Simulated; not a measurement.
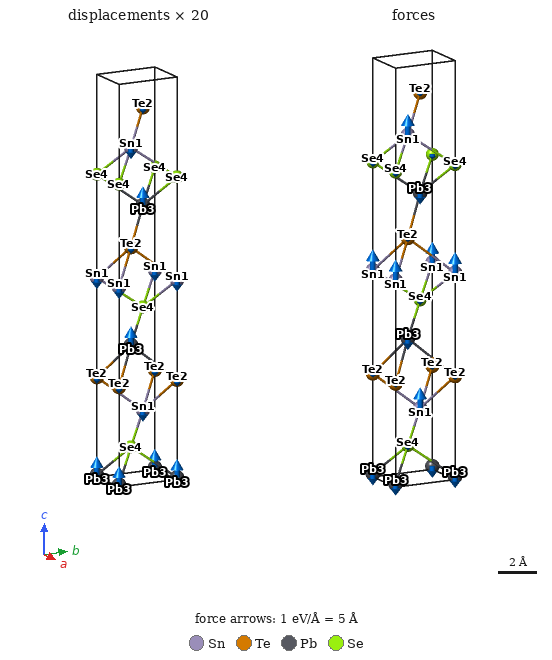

Left: a symmetric starting cell of SnTePbSe, with blue arrows for the displacements applied to it (without the part that the change of the cell carries along). Right: the displaced structure with the computed forces. Besides, the cell is strained by +4.1 % along c and +2.6 % across it (volume +9.5 %). A ball-and-stick model of the conventional cell (3 times the calculation's cell), seen slightly off an axis. Lengths and directions refer to the drawn axes.

Computed with DFT PBE, scalar-relativistic, plane waves, PAW. Settings: plane-wave cutoff 420 eV; k-point mesh 9 × 9 × 9; occupations gaussian; smearing width 0.05 eV; no spin polarisation.

**How do the forces relate to the distortion?**

Atoms are displaced by up to 0.05 Å (root mean square over those that move 0.04 Å) relative to the cell: Pb3 0.05 Å along +c, Sn1 0.03 Å along −c, Te2 0.02 Å along −c. No relaxation follows. The starting cell wasn't computed here and needn't be at equilibrium, so the pressure needn't be due to the change alone. The pressure is −3.4 GPa (not all of it need come from the change, since the unchanged cell can be under pressure at this level too). The principal stresses (compression positive) are −3.7 GPa along c and −3.2 GPa across it. The largest force is 0.23 eV/Å, on Sn1, along +c. The forces mostly point back along the displacements (cosine −0.76). Near-neighbour distances before and after: Pb–Te 3.265 → 3.410 Å, Sn–Te 3.192 → 3.299 Å, Se–Sn 3.081 → 3.158 Å, Pb–Se 3.123 → 3.189 Å. The space group stays R3m (No. 160).

Timing: the PBE single point behind this (4 atoms in its input) needed 60 s on one thread (processor not recorded). The program was a development build.
